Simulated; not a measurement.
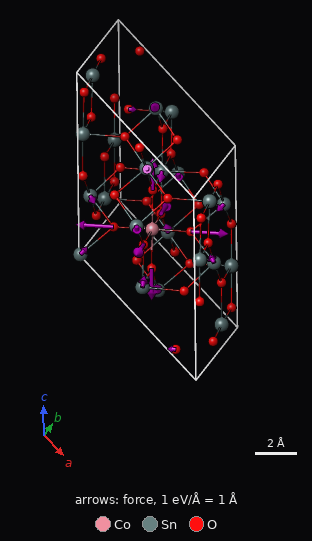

Starting geometry of a defect cell of composition CoSn15O32 (cell charge −1) with the computed forces as purple arrows. Style: ball-and-stick. Shown: the cell of the calculation, slightly off an axis.

Case: Co on a Sn site (a), charge -1, atoms relaxed at the host's cell.

Computed with DFT PBE, scalar-relativistic, plane waves, PAW. Set-up: plane-wave cutoff 420 eV; k-point mesh 2 × 2 × 2; occupations gaussian; smearing width 0.01 eV; mesh shifted by (0.5, 0.5, 0.5); collinear spin; atoms relaxed in a fixed cell; force threshold 0.025 eV/Å; at most 45 steps.

### Is this structure relaxed? If not, where do the atoms go?

It isn't relaxed: the largest force vector, on O atoms, is 1.94 eV/Å. The final displacements follow the starting forces only in part (cosine between the two patterns 0.82). The largest moves, 0.11 Å, are those of O atoms. Largest moves by element: O 0.11 Å, Sn 0.03 Å. Co stays in place. The lattice vectors keep their values. Near-neighbour distances that change, for instance: Co–O 1.932 → 2.042 Å, Co–O 1.961 → 2.053 Å, O–Sn 2.167 → 2.109 Å, O–Sn 2.141 → 2.084 Å. Bond angles that change, for instance: O–Sn–O 73.2° → 77.7°, Sn–O–Sn 124.0° → 128.1°, Sn–O–Sn 97.9° → 100.9°. Over 4 geometry steps the energy falls by 0.542 eV per cell of the calculation. Largest force component: 1.4 eV/Å at the start, 0.0073 eV/Å at the end.

Limits of the set-up: the cell is charged, on a uniform background, and energies carry no finite-size correction.

A run of the PBE relaxation behind this (48 atoms in its input) took 4.8 min on 4 threads of Arm Neoverse V1, with a peak memory of 3.3 GiB. The command was `dft run input.yaml --threads 4 --pin off --max-ram 6144MiB --backend cpu --events-out ev --progress --plain --runs-dir out`. The machine was shared, so the time is rough. The program was a development build.
